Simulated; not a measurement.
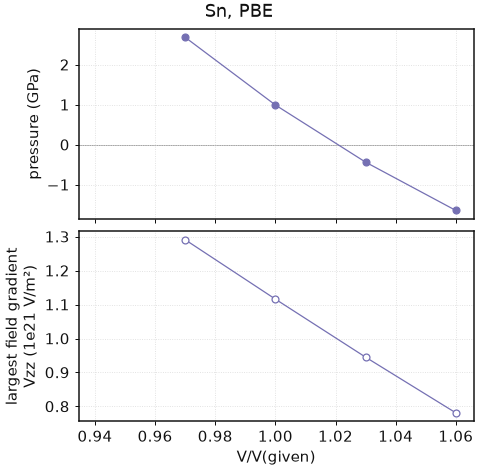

The picture above shows the pressure and largest field gradient Vzz against V/V(given) for Sn, space group I4/mmm (No. 139).

Cell as given: a = 3.316 Å, b = 3.316 Å, c = 3.316 Å, α = 104.53°, β = 104.53°, γ = 119.88°; 1 atom.

Method: periodic Kohn-Sham DFT of a crystal at fixed atoms, scaled to the stated factor times the given cell; pressure positive in compression. Level: PBE.

```
       setting            value
        method  frozen-core PAW
    relativity           scalar
        k mesh         16×16×16
   occupations      Fermi–Dirac
smearing width          0.05 eV
   wave cutoff           420 eV
       PAW set           soft_2
```

V(given) is 27.35 Å³/atom.

The point at V/V(given) 0.941 is left out of the plot. What does the calculation give there?

```tsv
V/V(given)	pressure (GPa)	largest field gradient Vzz (1e21 V/m²)
0.941	4.658	1.461
```

Keep in mind: field gradient without spin-orbit coupling on heavy atoms; no gap: field gradients move with the k mesh; shape and atomic fractions are frozen while scaling, which makes layered, chain and framework solids too stiff.

Cost: 5 timed runs behind this needed 7.7 to 14 s of wall time each (median 8 s), on one thread (processor not recorded). The program was a development build.
